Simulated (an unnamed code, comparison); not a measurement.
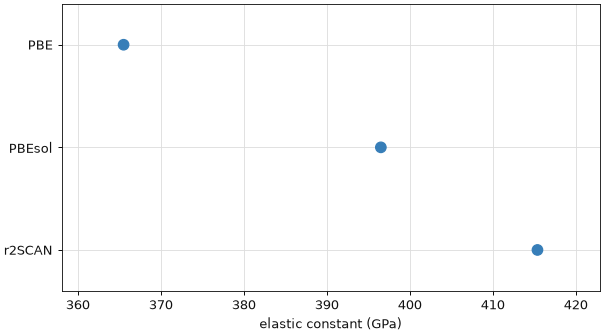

The plot gives the elastic constant C11 of FeTi (B2 (CsCl type)), space group Pm-3m (No. 221) by several levels of theory; the measured value is left out.

Structure:
```
CELL_PARAMETERS angstrom
2.97600 0.00000 0.00000
0.00000 2.97600 0.00000
0.00000 0.00000 2.97600
ATOMIC_POSITIONS crystal
Ti 0.50000 0.50000 0.50000
Fe 0.00000 0.00000 0.00000
```

Calculation (unnamed code): density functional and related methods for the ideal system with static nuclei, beside a published experiment.

The measurement: ultrasonic resonance and velocity; literature value.

Settings: PBE: 420 eV, k mesh 14×14×14, own relaxed cell; PBEsol: 420 eV, k mesh 14×14×14, own relaxed cell; r2SCAN: 500 eV, k mesh 14×14×14, own relaxed cell.

Where a cell is printed it is the start; the values come from the cell relaxed at the level named.

> Where does the measured value lie?

The measured value is 310 GPa. Nearest: PBE. From nearest to farthest: PBE 365.5 (+18 %); PBEsol 396.5 (+28 %); r2SCAN 415.4 (+34 %) (values in GPa). All levels lie above the measurement.

Keep in mind: measured value quoted from an earlier experiment; about the measurement: literature value quoted in a survey table; about the measurement and the calculation: same elastic constant of the same cubic B2 phase; measured adiabatic (ultrasonic), temperature not stated, against computed static; runs made as convergence tests (coarser mesh, lower cutoff, thinner slab) are left out here.

Notes kept with the whole set of runs made for this paper; some concern runs or levels that aren't shown here:
- The crystal is metallic or has a gap under 0.25 eV in these runs, so it is treated with smearing and without the long-range dipole term; phonons and elastic constants depend on mesh and smearing, which were not converged separately.
- The levels marked 'coarse k mesh' or 'cutoff lowered' are unconverged on purpose, to show what the saving costs.

Time and hardware: 10 of the runs behind this (unnamed code; inputs of 2 atoms) took 2.5 s to 3.3 min of wall time each (median 26 s), on one thread of various Arm Neoverse and Intel Xeon processors (where recorded). Of these: PBE cell relaxation (2 runs), 2.5 to 12 s each; PBEsol cell relaxation, 12 s; r2SCAN cell relaxation, 24 s; PBE elastic-constant run (2 runs), 9.3 to 82 s each; PBEsol elastic-constant run, 55 s; r2SCAN elastic-constant run, 3.3 min. The times give a sense of scale, and aren't a controlled comparison. Some hosts were shared, and the unnamed code was a development build.
